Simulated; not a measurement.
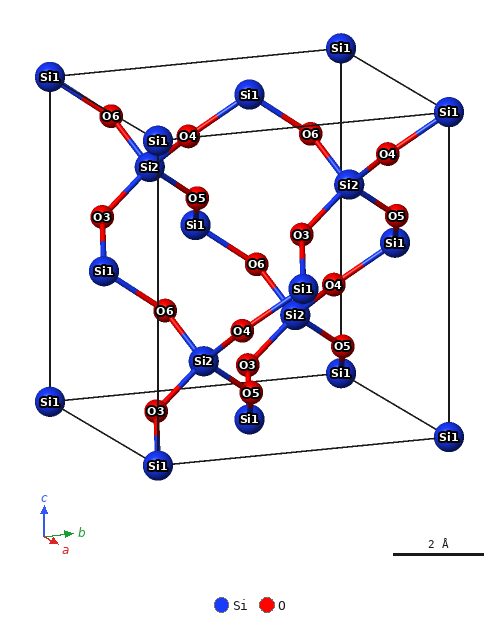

The structure (ball-and-stick view of the cell 4 times as large as that of the calculation, set on its symmetry axes, seen slightly off an axis; atoms are numbered from 1 in the order of the input). An atom can appear more than once, as a periodic image. Near neighbours in the periodic cell (some may lie outside the picture): Si has 4 O at 1.58 to 1.66 Å; O has 2 Si at 1.58 to 1.66 Å.

**SiO2: a failed or faulty run and its cure**

System: SiO2 (Fdd2, 6 atoms in the cell).
Method of run 1: DFT, PBEsol, plane waves, PAW.

The structure derives from an entry of the Crystallography Open Database. Text and figures count atoms from 1; the logs count them from 0 in places.

### Input, run 1
```yaml
crystal:
  lattice:
    - [-2.2628257575, 2.2628257575, 3.744]
    - [2.2628257575, -2.2628257575, 3.744]
    - [2.4852742425, 2.4852742425, -3.744]
  atoms:
    - { symbol: si, position: [0.0, 0.0, 0.0] }
    - { symbol: Si, position: [0.75, 0.25, 0.5] }
    - { symbol: O, position: [0.99838, 0.625, 0.87338] }
    - { symbol: O, position: [0.375, 0.24838, 0.37338] }
    - { symbol: O, position: [0.75162, 0.125, 0.12662] }
    - { symbol: O, position: [0.875, 0.00162, 0.62662] }
basis:
  ecutwfc: 420
kpoints:
  mp_grid: { grid: [8, 8, 8] }
hamiltonian:
  xc: pbesol
scf:
  occupations: { method: gaussian, width: 0.05 }
  max_iter: 100
output:
  forces: true
  eigenvalues: true
  stress: true
```

Command:
```bash
dft run input.yaml --threads 4 --pin off --max-ram 9216MiB --backend cpu --events-out ev --progress --plain --runs-dir out
```

Hardware: 4 threads of Intel Xeon (Granite Rapids), 12 GiB of memory available, shared host.

### Output (run 1)
```
Error: YAML parse error: error: line 7 column 17: `si` is not an element symbol (H … Og, case-exact)
 --> <input>:7:17
  |
5 |     - [2.4852742425, 2.4852742425, -3.744]
6 |   atoms:
7 |     - { symbol: si, position: [0.0, 0.0, 0.0] }
  |                 ^ `si` is not an element symbol (H … Og, case-exact)
8 |     - { symbol: Si, position: [0.75, 0.25, 0.5] }
9 |     - { symbol: O, position: [0.99838, 0.625, 0.87338] }
  |
```

### What went wrong, and how is the input to be mended?

A setting was made wrong on purpose: an unknown element (`crystal.atoms[0].symbol`). The program refused the input: “YAML parse error: error: line 7 column 17: `si` is not an element symbol (H … Og, case-exact) --> <input>:7:17 | 5 | - [2.4852742425, 2.4852742425, -3.744] 6 | atoms: 7 | - { symbol: si, position: [0.0, 0.0, 0.0] } | ^ `si` is not an element symbol (H … Og, case-exact) 8 | - { symbol: Si, position: [0.75, 0.25, 0.5] } …”

A run of the same system that converges differs from this input as follows (lines with − go, lines with + come):
```diff
-    - { symbol: si, position: [0.0, 0.0, 0.0] }
+    - { symbol: Si, position: [0.0, 0.0, 0.0] }
-  max_iter: 100
```

### Output, shortened to warnings, some set-up lines, iterations and results (run 2)
```
Basis set: ecut = 420 eV, 1649 PW (Γ), exchange–correlation on 72×72×72 points (8 copies of the dense FFT grid, shifted against one another)
Symmetry: 4 space group operations
k-points: 95 of 512 (time reversal used)
Initial density: superposition of atomic densities (neutral atoms: chi_scale 0, normalization atom), corrected by the library's trained network
[...]
SCF iter   1: F=—  HF=-3492.959138 eV  |F-HF|=—  |Δ(HF+E_count)|=         —  Δρ=1.04e-2  dr2=6.87e-2  ethr=1.77e-3  ⟨swp⟩=6.6  Hψ=12181  notcnv=0  defer=1
SCF iter   2: F=—  HF=-3492.943727 eV  |F-HF|=—  |Δ(HF+E_count)|=   1.54e-2  Δρ=3.88e-3  dr2=7.88e-3  ethr=2.15e-4  ⟨swp⟩=2.0  Hψ=4425  notcnv=0  defer=165
SCF iter   3: F=—  HF=-3492.941429 eV  |F-HF|=—  |Δ(HF+E_count)|=   2.30e-3  Δρ=5.48e-4  dr2=8.66e-5  ethr=2.46e-5  ⟨swp⟩=2.0  Hψ=3413  notcnv=0  defer=70
SCF iter   4: F=—  HF=-3492.941699 eV  |F-HF|=—  |Δ(HF+E_count)|=   2.71e-4  Δρ=7.78e-5  dr2=2.46e-6  ethr=2.71e-7  ⟨swp⟩=2.0  Hψ=3443  notcnv=0  defer=70
SCF iter   5: F=—  HF=-3492.941701 eV  |F-HF|=—  |Δ(HF+E_count)|=   1.50e-6  Δρ=2.89e-5  dr2=2.50e-7  ethr=7.69e-9  ⟨swp⟩=2.2  Hψ=2898  notcnv=0  defer=70
SCF iter   6: F=-3492.941701 eV  HF=-3492.941701 eV  |F-HF|=1.27e-9  |Δ(HF+E_count)|=   1.30e-7  Δρ=1.66e-6  dr2=1.22e-9  ethr=3.13e-10  ⟨swp⟩=8.7  Hψ=9257  notcnv=0
SCF 1 converged in 6 iterations: F = -3492.941701 eV  dr2 = 1.22e-9
SCF converged after 6 iterations
Free energy (F): -3492.941701 eV
Harris-Foulkes:  -3492.941701 eV  (|F-HF|=1.27e-9)
Internal energy: -3492.941701 eV  (E = F + TS)
E sigma→0 (E₀):  -3492.941701 eV
Fermi energy:    4.138748 eV
--- Per-component energies (eV) ---
  E_band       = -172.641978
  E_kinetic    = 802.271831
  E_local      = -2191.538629  (includes V_loc(G=0)·N_el)
  E_nonlocal   = 242.460931
  E_hartree    = 799.002462
  E_xc         = -403.325483
  E_vxc        = -470.900730  (∫ρ·V_xc dr)
  E_paw        = -1611.717249  (= ΣΔE_a)
  E_vpaw       = -152.950038  (= ΣTr[D̂ρ^β])
  E_aug_tail   = 0.010286  (compensation charges beyond the density's cutoff)
  E_ewald      = -1130.310122
  E_core_change = 0.204273  (= ΣΔE_core)
  E_smearing   = -0.000000  (= −TS)
  E_closure    = -0.000000  (closes the sum)
  Σ components = -3492.941701   (vs F -3492.941701, Δ=0.00e0)
--- Forces (eV/Å), atoms counted from 1 ---
  atom   1  Si     0.00000000    -0.00000000     2.12396947
  atom   2  Si     0.00000000     0.00000000     2.12396947
  atom   3  O     -1.91518507     0.05489500    -1.06197977
  atom   4  O      0.05489500    -1.91518507    -1.06197977
  atom   5  O      1.91518507    -0.05489500    -1.06197977
  atom   6  O     -0.05489500     1.91518507    -1.06197977
  max |Σ_I F_I| component: 1.99e-5 eV/Å
--- Stress (GPa, compression-positive) ---
        2.609333     -10.244565      -0.000000
      -10.244565       2.609333       0.000000
       -0.000000       0.000000       0.976165
  P = ⅓ Tr σ = 2.0649 GPa (20.649 kbar)
```

### The two runs side by side

| quantity | run 1 | run 2 |
| --- | --- | --- |
| outcome | refused | converged |
| free energy per atom (eV) | – | −582.1570 |
| gap on the mesh (eV) | – | 5.76 |
| pressure (GPa) | – | 2.06 |
| volume per atom (Å³) | – | 14.04 |
| largest force (eV/Å) | – | 2.191 |
| SCF iterations | – | 6 |
| irreducible k-points | – | 95 |
| plane waves at Γ | – | 1649 |
